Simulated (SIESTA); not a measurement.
# Energy of KTaO3 along an even scaling of the cell

System: KTaO3 (5 atoms in the cell).
Method: Kohn-Sham DFT of a periodic cell, LDA, PseudoDojo 0.4 standard, converted to PSML, no spin polarisation (SIESTA 5.4.2).

The 7 runs differ only in the geometry, by an even scaling of the cell at fixed fractional positions. The structure derives from an entry of the Crystallography Open Database.

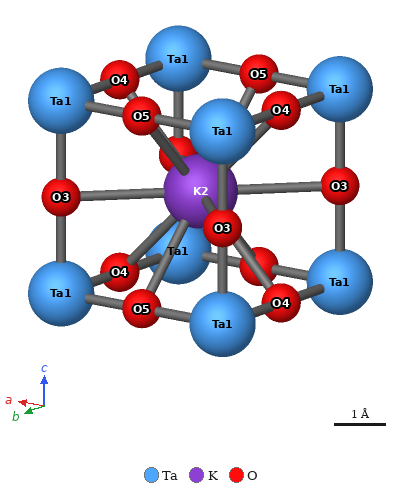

Figure 1. The structure of run 4 (ball-and-stick view of the cell of the calculation, seen at an oblique angle; atoms are numbered from 1 in the order of the input). An atom can appear more than once, as a periodic image.

### Input of run 4
```
SystemName                      KTaO3
SystemLabel                     KTaO3
NumberOfSpecies                 3
NumberOfAtoms                   5
%block ChemicalSpeciesLabel
  1  73 Ta
  2  19 K
  3   8 O
%endblock ChemicalSpeciesLabel

LatticeConstant                 1.0 Ang
%block LatticeVectors
     3.9883000000     0.0000000000     0.0000000000
     0.0000000000     3.9883000000     0.0000000000
     0.0000000000     0.0000000000     3.9883000000
%endblock LatticeVectors
AtomicCoordinatesFormat         Fractional
%block AtomicCoordinatesAndAtomicSpecies
     0.0000000000     0.0000000000     0.0000000000  1  Ta
     0.5000000000     0.5000000000     0.5000000000  2  K
     0.0000000000     0.0000000000     0.5000000000  3  O
     0.0000000000     0.5000000000     0.0000000000  3  O
     0.5000000000     0.0000000000     0.0000000000  3  O
%endblock AtomicCoordinatesAndAtomicSpecies

%block kgrid.MonkhorstPack
    5   0   0  0.0
    0   5   0  0.0
    0   0   5  0.0
%endblock kgrid.MonkhorstPack
XC.Functional                   LDA
XC.Authors                      PW92
PAO.BasisSize                   DZP
PAO.EnergyShift                 0.003 Ry
Mesh.Cutoff                     800 Ry
OccupationFunction              FD
ElectronicTemperature           0.05 eV
MaxSCFIterations                120
SCF.MustConverge                false
SCF.Mixer.Method                Pulay
SCF.Mixer.Weight                0.25
SCF.Mixer.History               8
SCF.DM.Tolerance                5.0e-05
SCF.H.Tolerance                 1.0e-03 eV
WriteForces                     true
Charge.Mulliken                 end
%block PAO.Basis
  Ta 5
  n=5 0 2
    3.138 0.000
  n=6 0 2
    7.656 0.000
  n=5 1 2
    3.782 0.000
  n=6 1 1
    7.656
  n=5 2 2
    7.124 0.000
  K 5
  n=3 0 2
    3.905 0.000
  n=4 0 2
    9.500 0.000
  n=3 1 2
    4.631 0.000
  n=4 1 1
    9.500
  n=3 2 1
    7.000
%endblock PAO.Basis
```

Command:
```bash
siesta < KTaO3.fdf > KTaO3.out 2>&1
```

Run 3 differs from it as follows:
```diff
-     3.9883000000     0.0000000000     0.0000000000
-     0.0000000000     3.9883000000     0.0000000000
-     0.0000000000     0.0000000000     3.9883000000
+     3.9615320794     0.0000000000     0.0000000000
+     0.0000000000     3.9615320794     0.0000000000
+     0.0000000000     0.0000000000     3.9615320794
```

### Results, with one run withheld

```tsv
run	volume per atom (Å³)	free energy per atom, from the lowest run given (meV)	pressure (GPa)	gap on the mesh (eV)
1	11.927	13.31	10.13	2.06
2	12.180	1.42	5.02	2.02
3	12.434	?	?	?
4	12.688	0.00	−3.76	1.94
5	12.942	8.96	−7.47	1.90
6	13.196	23.56	−10.84	1.86
7	13.449	43.08	−13.78	1.83
```

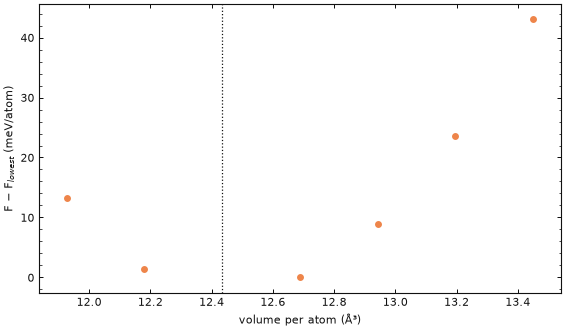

Figure 2. Free energy per atom of the runs given; the dotted line marks run 3.

What should run 3 give?

A cubic polynomial in V^(−2/3) (the Birch–Murnaghan form), fitted to the 6 runs given, misses them by at most 0.01 meV per atom. With x = V^(−2/3) − 0.18360 Å⁻², it reads F = 0.56097 − 2679 x + 5.3371e+05 x² + 4.6497e+05 x³ (meV per atom). At run 3 it gives −2.77 meV per atom, and the run itself gives −2.81. The slope of the fit gives a pressure −dF/dV of 0.38 GPa there, and the run prints 0.36 GPa. The fit has its minimum at 12.456 Å³ per atom, where V d²F/dV² gives 213 GPa: the bulk modulus at this level, since symmetry fixes the shape and the positions. The gap on the mesh goes, without turning, from 2.06 eV in run 1 to 1.83 eV in run 7; run 3 has 1.98 eV. These are gaps of this functional on this mesh, which can miss the band edges; they aren't the measured gap.

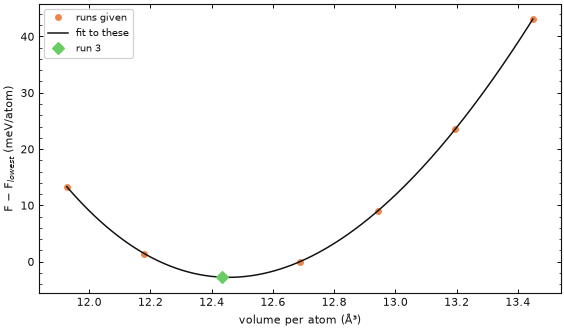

Figure 3. The fit and the withheld run.

### Some lines of the output (run 3)
```
[...]
outcell: Cell volume (Ang**3)        :     62.1712
stepf: Fermi-Dirac step function
siesta: Etot    =     -3927.291236
siesta: FreeEng =     -3927.291236
        iscf     Eharris(eV)        E_KS(eV)     FreeEng(eV)     dDmax    Ef(eV) dHmax(eV)
siesta: E_KS(eV) =            -3940.9023
siesta: E_KS - E_eggbox =     -3940.9023
siesta: Etot    =     -3940.902282
siesta: FreeEng =     -3940.902282
siesta:         Fermi =      -6.900065
siesta: Cell volume =         62.171240 Ang**3
    Orbital volume contribution        =           4.146809 eV
```

Notes: Points of doubt noted for this run: mulliken charges of long orbitals. Spin–orbit coupling is left out, which matters for Ta. With a small basis of atomic orbitals these values can differ much from converged plane-wave results.

Cost: 7 timed runs behind this (LDA single point; inputs of 5 atoms) took 4.3 to 5.4 min of wall time each (median 4.6 min), on one thread of Intel Xeon at 2.5 GHz (Skylake/Cascade Lake). The hosts were shared with other jobs, which can slow a run.
